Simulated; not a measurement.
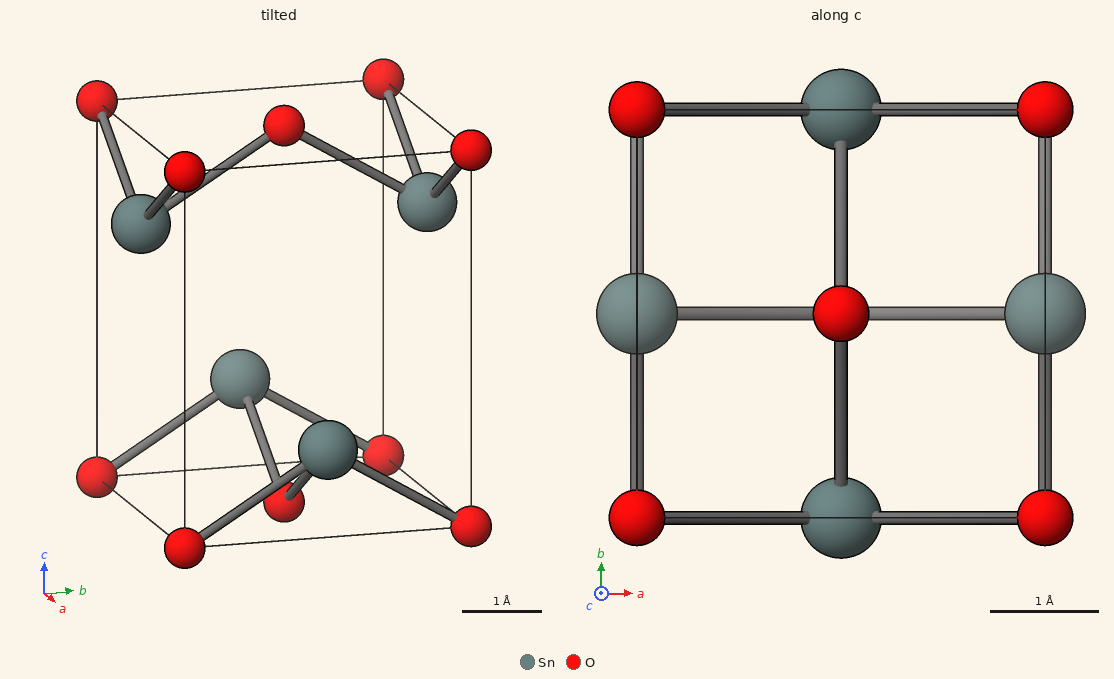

Ball-and-stick drawing of the structure, looking slightly off an axis and along the c axis. The parallelepiped is the conventional unit cell. Cell: a = 3.81 Å, b = 3.81 Å, c = 4.94 Å, α = 90.00°, β = 90.00°, γ = 90.00°.

The cell started as a structure listed in the Materials Project. Earlier steps of the study may have refined or changed the cell and positions. It was run through an electronic-structure code as a DFT input.

Describe the crystal.

Answer. The solid is SnO. The lattice is primitive tetragonal and the space group P4/nmm (No. 129). The cell comprises 2 formula units: 2 Sn, 2 O. Sn is coordinated by four O at about 2.2 Å. Each O atom is coordinated by four Sn in a distorted tetrahedral arrangement at about 2.2 Å. The contacts within bonding distance build SnO layers parallel to (001).

Theory: DFT r2SCAN, scalar-relativistic, plane waves, PAW. Numerical settings: 500 eV cutoff, k-points about 0.17 Å⁻¹ apart, Gaussian smearing of 0.02 eV, no spin polarisation.

What does the calculation say: metal or gapped?

Answer. A semiconductor at this level, with a gap of 0.36 eV, indirect.

What are the atomic charges by Bader's partition?

Answer. Sn +1.34 e; O -1.34 e.

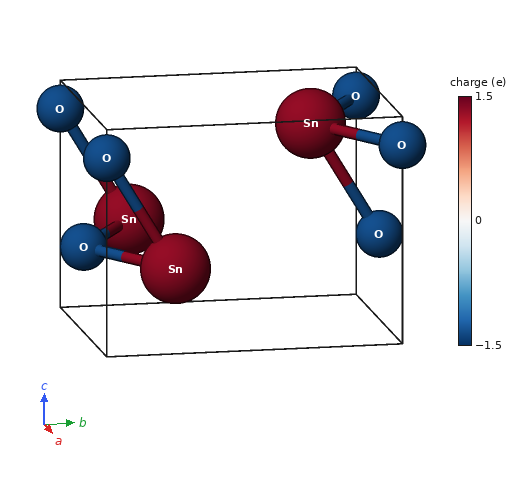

The atoms coloured by those charges. The run's cell of 4 atoms is drawn, so axes and origin can differ from the first picture.

Does the calculation find this structure at rest?

Answer. Yes. All forces vanish to within 0.01 eV/Å. The pressure is 0.0 GPa, close to zero.

Timing: the r2SCAN single point behind this (4 atoms in its input) took 3.5 min of wall time on one thread of Intel Xeon Platinum 8259CL (Skylake/Cascade Lake), with a peak memory of 1.1 GiB. The command was `dft run input.yaml --threads 1 --pin off --max-ram 2560MiB --backend cpu --events-out ev --progress --plain --runs-dir out`. The host was shared, and the program was a development build.
